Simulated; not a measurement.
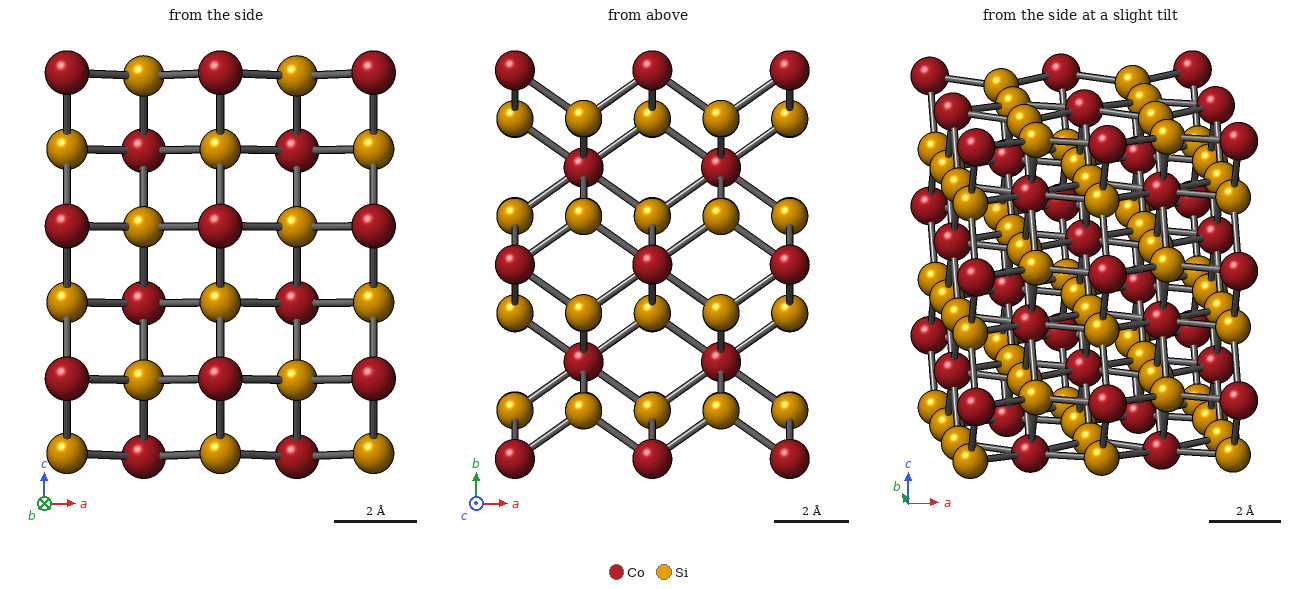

A ball-and-stick picture of a periodic slab, seen from the side, from above and from the side at a slight tilt. The surface normal points up in side views; the vacuum is left out. 2×2 cells are drawn in the plane, with atoms at the edges repeated.

The cell holds 6 Co, 12 Si. The slab was cut from bulk CoSi2 (Fm-3m).

> Which species face the vacuum on either side?

The top face ends in Co and Si, the bottom face in Co and Si. The two faces are alike.

> What is its extent along the surface normal?

About 9 Å from the lowest to the highest atom.

> Write the layer sequence, upper face first.

Six planes: CoSi2 / CoSi2 / CoSi2 / CoSi2 / CoSi2 / CoSi2.

> Which (hkl) is this?

(1 1 0).

Method used: DFT PBEsol, scalar-relativistic, plane waves, PAW. It ran with an energy cutoff of 420 eV, the zone sampled with 9×7×1 points, Gaussian smearing of 0.1 eV, no spin polarisation (a spin-restricted run, not always the ground state).

> State the work functions.

4.95 eV on both faces.

Starting structure: a structure as deposited in the Crystallography Open Database, from which, or from its relaxed cell, a slab was cut. The atoms were relaxed in a fixed cell with DFT PBEsol, scalar-relativistic, plane waves, PAW.

Timing: the PBEsol relaxation behind this (18 atoms in its input) took 9.4 min (wall time) on 2 threads of Arm Neoverse V1, with a peak memory of 1.3 GiB. Launch command: `dft run input.yaml --threads 2 --pin off --max-ram 5120MiB --backend cpu --events-out ev --progress --plain --runs-dir out`. The host was shared, and the program was a development build.
